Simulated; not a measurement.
# Run report: ZrS$_{2}$, single-point calculation

- system: ZrS$_{2}$ (slab, 6 atoms in the cell)
- method: DFT PBE+D3(BJ), scalar-relativistic, plane waves, PAW, PAW set soft_1, no spin polarisation

The structure derives from an entry of the Crystallography Open Database.

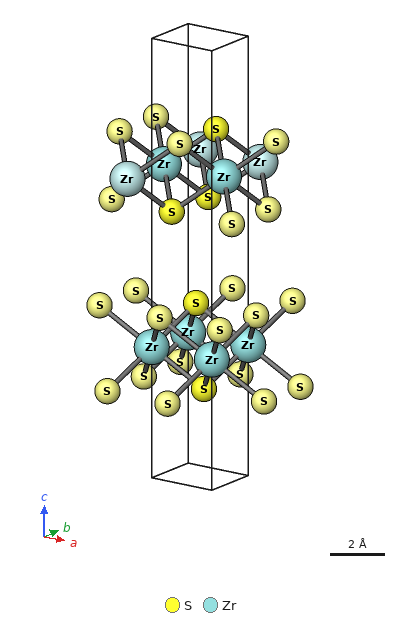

The structure as given in the input (ball-and-stick view of the cell of the calculation, with the vacuum cut short, seen slightly off an axis; neighbours outside the cell are drawn fainter). Near neighbours in the crystal (not all of them lie inside the picture): S has 3 Zr at 2.56 Å; Zr has 6 S at 2.56 Å.

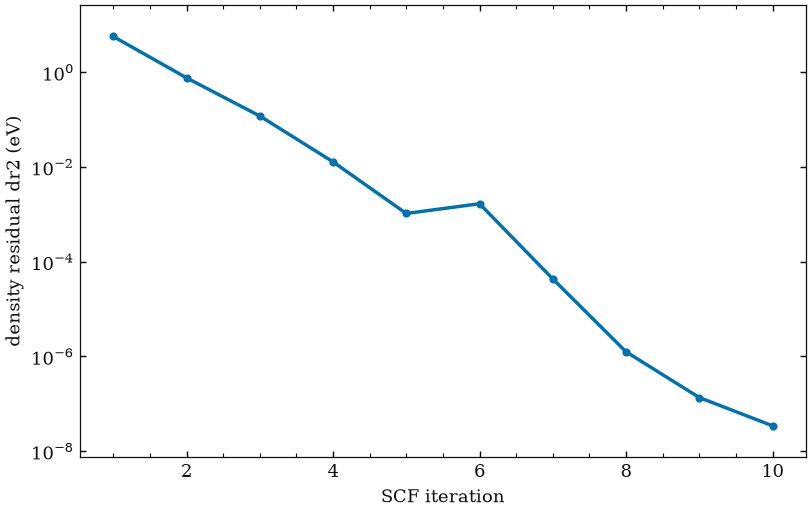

Convergence of the self-consistent field: density residual dr2 against the SCF iteration. The residual falls almost steadily, with no more than small rises.

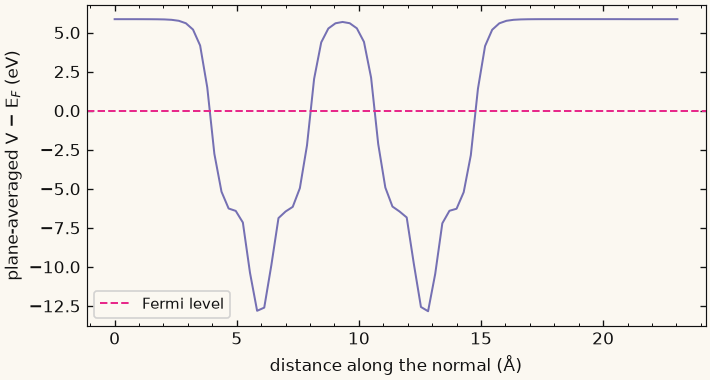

Plane average of the electrostatic potential energy of an electron across the cell, from the Fermi level. The vacuum level lies 5.86 eV above the Fermi level.

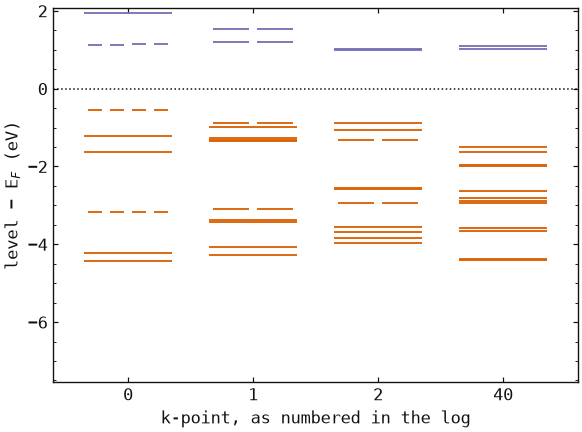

Kohn–Sham levels near the Fermi level (dotted) at the few k-points that the log prints; levels within 0.02 eV of each other stand side by side. Among these points the highest filled and lowest empty levels are 1.53 eV apart; the gap on the full mesh, 1.09 eV, has an edge at a point that isn't printed.

The input that produced these results follows, with the program's output.

Input file:
```yaml
crystal:
  lattice:
    - [3.6488396579, 0.0, 0.0]
    - [-1.824419829, 3.1599878381, 0.0]
    - [0.0, 0.0, 23.334304266]
  atoms:
    - { symbol: S, position: [0.6666666667, 0.3333333333, 0.1928491181] }
    - { symbol: Zr, position: [0.0, 0.0, 0.2553569199] }
    - { symbol: S, position: [0.3333333333, 0.6666666667, 0.3178647218] }
    - { symbol: S, position: [0.3333333333, 1.0, 0.4824293026] }
    - { symbol: Zr, position: [1.0, 1.3333333333, 0.5449371044] }
    - { symbol: S, position: [0.6666666667, 0.6666666667, 0.6074449062] }
basis:
  ecutwfc: 420
kpoints:
  mp_grid: { grid: [9, 9, 1] }
hamiltonian:
  xc: pbe
  pseudopotentials: { kind: paw, paw: { folder: soft_1 } }
  dispersion: d3bj
scf:
  occupations: { method: gaussian, width: 0.05 }
output:
  forces: true
  eigenvalues: true
efield:
  axis: 3
  dipole_correction: true
  ramp_width: 0.04
```

Run as:
```bash
dft run input.yaml --threads 1 --pin off --max-ram 3072MiB --backend cpu --events-out ev --progress --plain --runs-dir out
```

Log:
```
Engine: dft, x86_64-unknown-linux-gnu
Pseudopotentials: kind: paw
Pseudopotential: S, paw, valence charge 6, recommended cutoff 420 eV (normal), [file]
Pseudopotential: Zr, paw, valence charge 12, recommended cutoff 420 eV (normal), [file]
Functional definition: PBE
  parameter kappa = 0.804
  parameter beta = 0.06672455060314922
  exchange = pbe_x(kappa = kappa, mu = beta*pi^2/3)
  correlation = pbe_c(beta = beta)
Crystal: 6 atoms, lattice volume = 269.051 Å³
Basis set: ecut = 420 eV, 5189 PW (Γ), exchange–correlation on 50×50×320 points (8 copies of the dense FFT grid, shifted against one another)
Bands: 30, of which v1, the nominal top of the filled ones, is band 24 counted from 1 (23 counted from 0)
Symmetry: 1 space group operations
k-points: 41 of 81 (time reversal used)
Non-local potential: S, projectors of the file, l = 0: 2, l = 1: 2, l = 2: 1
Non-local potential: Zr, projectors of the file, l = 0: 3, l = 1: 2, l = 2: 2, l = 3: 1
PAW form: soft (Blöchl's): semilocal exchange-correlation on the pseudo side does not see the compensation charge
PAW one-centre angular grid: S, 110 points (default); XC on 64 Gauss nodes
PAW one-centre angular grid: Zr, 590 points (default); XC on 64 Gauss nodes
Initial density: superposition of atomic densities (neutral atoms: chi_scale 0, normalization atom)
Initial wavefunctions: pseudopotential atomic-orbital guess
Functional: x = pbe(κ = 0.804, μ = 0.2195149727645171), c = pbe(β = 0.06672455060314922)
SCF iter   1: F=—  HF=-11988.624741 eV  |F-HF|=—  |Δ(HF+E_count)|=         —  Δρ=3.63e-2  dr2=5.68e0  ethr=3.10e-3  p=-0.000 e·Å  D=-6.27e-9 V/Å  ΔV_dip=0.00 eV  dr2_dipole=7.82e-9  V_vac-E_F(+/−)=7.17/7.17 eV  ⟨swp⟩=8.4  Hψ=6749  notcnv=0
efield: sawtooth ramp at fractional position 0.8801 (placed from the atoms, in the widest stretch of the axis that holds none; the zero of the levels goes with the place), width 0.0400; the density the first Hamiltonian is built on has a dipole p = -0.000 e·Å; the dipole correction subtracts the counter field D = -6.27e-9 V/Å, which shifts the + side's vacuum level by +0.00 eV against the − side's; the planar-averaged density in the ramp window peaks in size at 5.5e-8 e/Å³
preconditioner: auto → Resta (q_TF=auto, 2.047 Å⁻¹)  ε∞=3.6  [insulator: Δε(μ)=1.976 eV  Ē_g=8.001 eV  σ=0.050 eV  W_gap=1.00  n_scr=32 (ndim 8)  ℏωp=12.8 eV  f_vac=0.442  D(μ)=0.00/eV (n_scr^D=0)  ε∞_Penn≈3.6  vacuum switching on, ρ_ref=4.6e-3 e/Å³]
SCF iter   2: F=—  HF=-11987.075863 eV  |F-HF|=—  |Δ(HF+E_count)|=    1.55e0  Δρ=1.40e-2  dr2=7.61e-1  ethr=3.10e-3  p=0.000 e·Å  D=1.30e-5 V/Å  ΔV_dip=-0.00 eV  dr2_dipole=9.66e-9  V_vac-E_F(+/−)=6.72/6.72 eV  ⟨swp⟩=3.6  Hψ=3022  notcnv=0  defer=81
SCF iter   3: F=—  HF=-11986.968701 eV  |F-HF|=—  |Δ(HF+E_count)|=   1.07e-1  Δρ=6.89e-3  dr2=1.19e-1  ethr=1.59e-3  p=-0.000 e·Å  D=-1.50e-5 V/Å  ΔV_dip=0.00 eV  dr2_dipole=1.90e-8  V_vac-E_F(+/−)=6.26/6.26 eV  ⟨swp⟩=2.0  Hψ=1796  notcnv=0  defer=81
SCF iter   4: F=—  HF=-11986.966550 eV  |F-HF|=—  |Δ(HF+E_count)|=   2.15e-3  Δρ=2.03e-3  dr2=1.28e-2  ethr=2.48e-4  p=0.000 e·Å  D=1.80e-5 V/Å  ΔV_dip=-0.00 eV  dr2_dipole=3.72e-8  V_vac-E_F(+/−)=6.04/6.04 eV  ⟨swp⟩=2.0  Hψ=1877  notcnv=0  defer=81
SCF iter   5: F=—  HF=-11986.968649 eV  |F-HF|=—  |Δ(HF+E_count)|=   2.10e-3  Δρ=3.87e-4  dr2=1.04e-3  ethr=2.67e-5  p=-0.000 e·Å  D=-5.03e-5 V/Å  ΔV_dip=0.00 eV  dr2_dipole=2.39e-7  V_vac-E_F(+/−)=5.89/5.89 eV  ⟨swp⟩=2.0  Hψ=1682  notcnv=0  defer=81
SCF iter   6: F=—  HF=-11986.968911 eV  |F-HF|=—  |Δ(HF+E_count)|=   2.62e-4  Δρ=2.92e-4  dr2=1.67e-3  ethr=2.17e-6  p=0.000 e·Å  D=9.78e-5 V/Å  ΔV_dip=-0.00 eV  dr2_dipole=8.68e-7  V_vac-E_F(+/−)=5.89/5.89 eV  ⟨swp⟩=2.5  Hψ=2063  notcnv=0  defer=81
SCF iter   7: F=—  HF=-11986.968758 eV  |F-HF|=—  |Δ(HF+E_count)|=   1.53e-4  Δρ=7.40e-5  dr2=4.32e-5  ethr=2.17e-6  p=-0.000 e·Å  D=-4.46e-6 V/Å  ΔV_dip=0.00 eV  dr2_dipole=2.07e-9  V_vac-E_F(+/−)=5.86/5.86 eV  ⟨swp⟩=2.0  Hψ=1575  notcnv=0  defer=81
SCF iter   8: F=—  HF=-11986.968855 eV  |F-HF|=—  |Δ(HF+E_count)|=   9.69e-5  Δρ=1.41e-5  dr2=1.25e-6  ethr=8.99e-8  p=0.000 e·Å  D=2.60e-6 V/Å  ΔV_dip=-0.00 eV  dr2_dipole=4.44e-10  V_vac-E_F(+/−)=5.86/5.86 eV  ⟨swp⟩=2.0  Hψ=1710  notcnv=0  defer=81
SCF iter   9: F=—  HF=-11986.968855 eV  |F-HF|=—  |Δ(HF+E_count)|=   9.52e-8  Δρ=4.46e-6  dr2=1.35e-7  ethr=2.60e-9  p=-0.000 e·Å  D=-6.19e-6 V/Å  ΔV_dip=0.00 eV  dr2_dipole=4.47e-9  V_vac-E_F(+/−)=5.86/5.86 eV  ⟨swp⟩=2.6  Hψ=2134  notcnv=0  defer=81
SCF iter  10: F=-11986.968855 eV  HF=-11986.968855 eV  |F-HF|=3.43e-8  |Δ(HF+E_count)|=   1.49e-8  Δρ=2.00e-6  dr2=3.42e-8  ethr=2.08e-10  p=0.000 e·Å  D=7.60e-6 V/Å  ΔV_dip=-0.00 eV  dr2_dipole=5.21e-9  V_vac-E_F(+/−)=5.86/5.86 eV  ⟨swp⟩=15.1  Hψ=6579  notcnv=0
SCF 1 converged in 10 iterations: F = -11986.968855 eV  dr2 = 3.42e-8
  greatest PAW one-centre occupation: 0.997 electrons in one spin orbital (limit 2), on the Zr atom at site 1 (counted from 0), in its partial waves of l = 0
SCF converged after 10 iterations
Free energy (F): -11986.968855 eV
Harris-Foulkes:  -11986.968855 eV  (|F-HF|=3.43e-8)
Internal energy: -11986.968855 eV  (E = F + TS)
E sigma→0 (E₀):  -11986.968855 eV
Fermi energy:    0.894749 eV
Dipole field:    D = -0.000076 V/Å  (p = -0.000113 e·Å, saw-weighted, corrected)
Work function:   Φ+ = 5.8581 eV   Φ− = 5.8563 eV
Levels:          The Fermi level and band energies are counted from a zero that moves with the ramp; work functions are not
--- Per-component energies (eV) ---
  E_band       = -646.325117
  E_kinetic    = 1053.644919
  E_local      = -18683.510000  (includes V_loc(G=0)·N_el)
  E_nonlocal   = 283.109121
  E_hartree    = 8812.060869
  E_xc         = -666.411878
  E_vxc        = -697.884698  (∫ρ·V_xc dr)
  E_paw        = -8360.725068  (= ΣΔE_a)
  E_vpaw       = -225.810247  (= ΣTr[D̂ρ^β])
  E_aug_tail   = -0.000048  (compensation charges beyond the density's cutoff)
  E_efield     = 0.000000  (sawtooth field / dipole correction)
  E_vefield    = 0.000000  (∫n·V_field dr)
  E_ewald      = 5576.502106
  E_disp       = -1.638876  (pairwise vdW)
  E_smearing   = -0.000000  (= −TS)
  E_closure    = -0.000000  (closes the sum)
  Σ components = -11986.968855   (vs F -11986.968855, Δ=0.00e0)
--- Forces (eV/Å), atoms counted from 1 ---
  atom   1  S      0.00067912    -0.00128242     0.00522405
  atom   2  Zr    -0.00023785     0.00054037     0.03954395
  atom   3  S      0.00131659    -0.00230251     0.05894322
  atom   4  S     -0.00133574     0.00229121    -0.05877257
  atom   5  Zr     0.00034913    -0.00047606    -0.03964701
  atom   6  S     -0.00077120     0.00122934    -0.00522407
  max |Σ_I F_I| component: 6.76e-5 eV/Å
--- Band table (eV; the first three rows and the last of 41) ---
  k-point 0: bands = ["-48.5097", "-48.5094", "-26.5738", "-26.5736", "-26.4169", "-26.4166", "-26.4166", "-26.4164", "-12.1132", "-12.0859", "-10.9656", "-10.9219", "-3.5337", "-3.3323", "-2.2717", "-2.2716", "-2.2683", "-2.2682", "-0.7320", "-0.3235", "0.3392", "0.3393", "0.3512", "0.3515", "2.0279", "2.0280", "2.0294", "2.0295", "2.8479", "3.0215"]
  k-point 1: bands = ["-48.5073", "-48.5070", "-26.5667", "-26.5665", "-26.4498", "-26.4494", "-26.4237", "-26.4237", "-11.9865", "-11.9594", "-10.9819", "-10.9414", "-3.3749", "-3.1792", "-2.5442", "-2.4944", "-2.1975", "-2.1951", "-0.4581", "-0.4291", "-0.3809", "-0.0915", "0.0154", "0.0224", "2.0916", "2.1044", "2.4328", "2.4347", "3.0177", "3.2085"]
  k-point 2: bands = ["-48.5013", "-48.5010", "-26.5498", "-26.5496", "-26.5310", "-26.5305", "-26.4415", "-26.4415", "-11.6583", "-11.6325", "-11.0153", "-10.9828", "-3.0626", "-2.9328", "-2.7814", "-2.6658", "-2.0536", "-2.0496", "-1.6968", "-1.6626", "-0.4363", "-0.4278", "-0.1809", "0.0004", "1.8780", "1.9234", "3.0732", "3.0770", "3.4042", "3.5744"]
  k-point 40: bands = ["-48.4910", "-48.4907", "-26.6536", "-26.6534", "-26.5173", "-26.5170", "-26.4880", "-26.4877", "-11.2141", "-11.1903", "-10.8915", "-10.8656", "-3.5113", "-3.4729", "-2.7566", "-2.6896", "-2.0465", "-1.9933", "-1.9048", "-1.7434", "-1.0948", "-1.0735", "-0.7470", "-0.6074", "1.9002", "1.9787", "3.4204", "3.4790", "3.9970", "4.0103"]
```

Key numbers:

- outcome: converged
- electrons treated: 48
- free energy: −11986.9689 eV
- work function, top face: 5.86 eV
- work function, bottom face: 5.86 eV
- Fermi energy: 0.895 eV
- gap on the k-point mesh: 1.09 eV
- work function (upper face): 5.86 eV
- largest force (length of the vector): 0.059 eV/Å
- hardware: 1 thread of Intel Xeon (Sapphire Rapids), 64 GiB of memory available, shared host
- wall time: 25 s
- peak memory: 0.62 GiB
